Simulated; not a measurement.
TiSi

The calculation's input:

```
crystal:
  lattice:
    - [6.51223075, 0.0, 0.0]
    - [0.0, 3.63174164, 0.0]
    - [0.0, 0.0, 4.99348361]
  atoms:
    - { symbol: Ti, position: [0.67568383, 0.25, 0.37178419] }
    - { symbol: Ti, position: [0.32431617, 0.75, 0.62821581] }
    - { symbol: Ti, position: [0.82431617, 0.75, 0.87178419] }
    - { symbol: Ti, position: [0.17568383, 0.25, 0.12821581] }
    - { symbol: Si, position: [0.54392999, 0.25, 0.85539789] }
    - { symbol: Si, position: [0.45607001, 0.75, 0.14460211] }
    - { symbol: Si, position: [0.95607001, 0.75, 0.35539789] }
    - { symbol: Si, position: [0.04392999, 0.25, 0.64460211] }
basis:
  ecutwfc: 420
kpoints:
  mp_grid: { grid: [6, 10, 8] }
hamiltonian:
  xc: pbe
scf:
  occupations: { method: gaussian, width: 0.1 }
output:
  forces: true
  stress: true
  eigenvalues: true
  write_density: true
  write_potential: true
  elf: true
  volumetric_format: npy
relax:
  adjacent_minimum: "off"
  f_tol: 0.005
  max_steps: 80
  cell: { stress_tol: 0.05 }
```

Run with:

```sh
dft run input.yaml --threads 4 --pin off --max-ram 10240MiB --backend cpu --events-out ev --progress --plain --runs-dir out
```

Below, planes, directions and counts refer to the conventional cell (a = 6.53 Å, b = 3.65 Å, c = 5.01 Å, α = 90.00°, β = 90.00°, γ = 90.00°).

The fields are those of the relaxed geometry.

Space group Pnma; a structure from a database of computed crystals, not necessarily the ambient phase; computed without spin polarisation.

Level of theory: DFT PBE, scalar-relativistic, plane waves, PAW.

The density is the valence pseudo-density of a PAW calculation; it isn't the true density close to the nuclei.

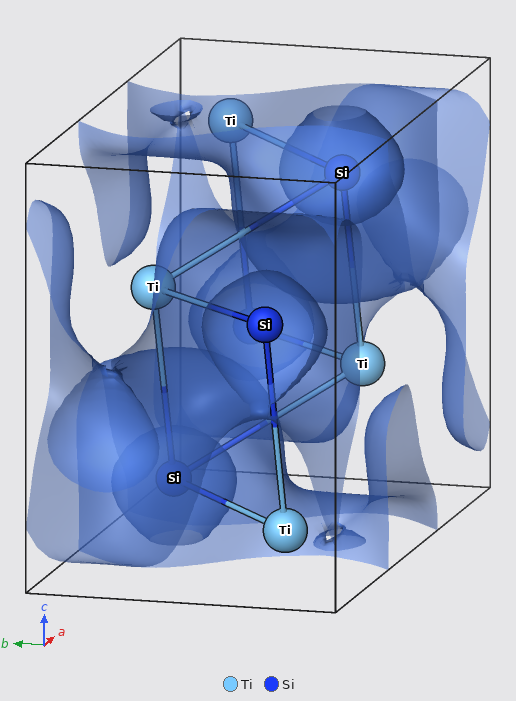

Figure 1. Isosurface of the ELF at 0.55 (blue), seen at an oblique angle. Only the valence region is drawn (cores and ρ < 0.01 e/Å³ removed). Sticks mark near contacts.

Question: Where are the electrons localised?

Answer: The ELF exceeds this value in channels that run through the cell in one direction, counted in one cell of 8 atoms. Regions shared between cells count once. Profiles from the grid: Si–Si (2.41 Å): the ELF peaks at about 0.75 between the atoms. Ti–Si (2.57 Å): the ELF peaks at about 0.75 in the valence shell of Si, 0.9 Å from its nucleus, and is about 0.35 at the midpoint.

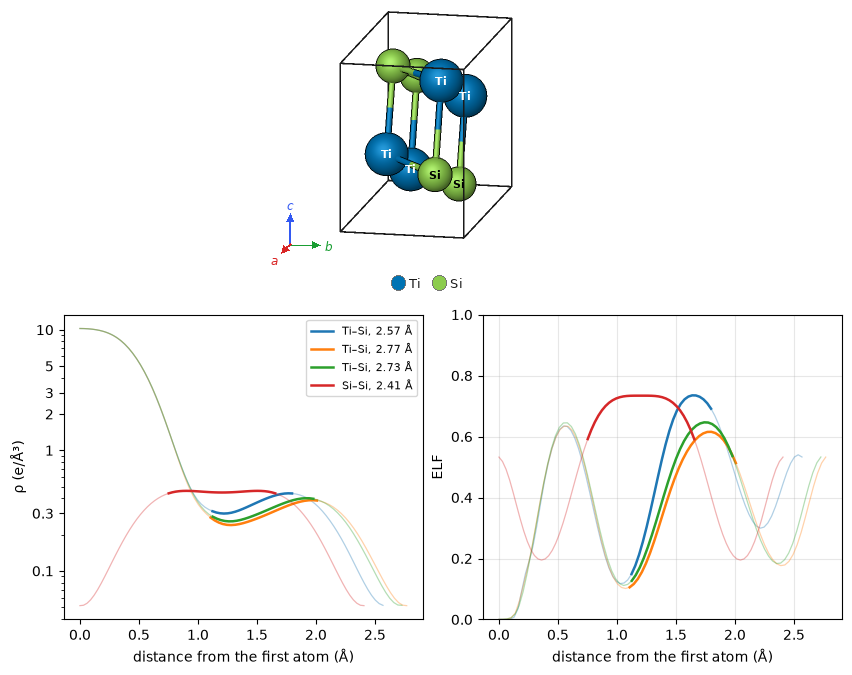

Figure 2. Valence electron density and ELF along straight lines between neighbouring atoms. Thin, pale parts lie inside the atomic spheres. The structure is drawn too.

Question: Compare the contacts.

Answer: Ti–Si (2.57 Å): the density is about 0.3 e/Å³ at the midpoint; the ELF peaks at about 0.75 in the valence shell of Si, 0.9 Å from its nucleus, and is about 0.35 at the midpoint.
Ti–Si (2.77 Å): ρ at the midpoint is about 0.25 e/Å³; the ELF peaks at about 0.60 in the valence shell of Si, 1.0 Å from its nucleus, and is about 0.35 at the midpoint.
Ti–Si (2.73 Å): the density is about 0.27 e/Å³ at the midpoint; the ELF peaks at about 0.65 in the valence shell of Si, 1.0 Å from its nucleus, and is about 0.35 at the midpoint.
Si–Si (2.41 Å): ρ at the midpoint is about 0.45 e/Å³; the ELF peaks at about 0.75 between the atoms.

Question: Does the calculation give a band gap?

Answer: It has no gap at the Fermi level at this level of theory.

Run time: a run of the PBE cell relaxation behind this (8 atoms in its input) took 2.7 min (wall time) on 4 threads (processor not recorded). The program was a development build.
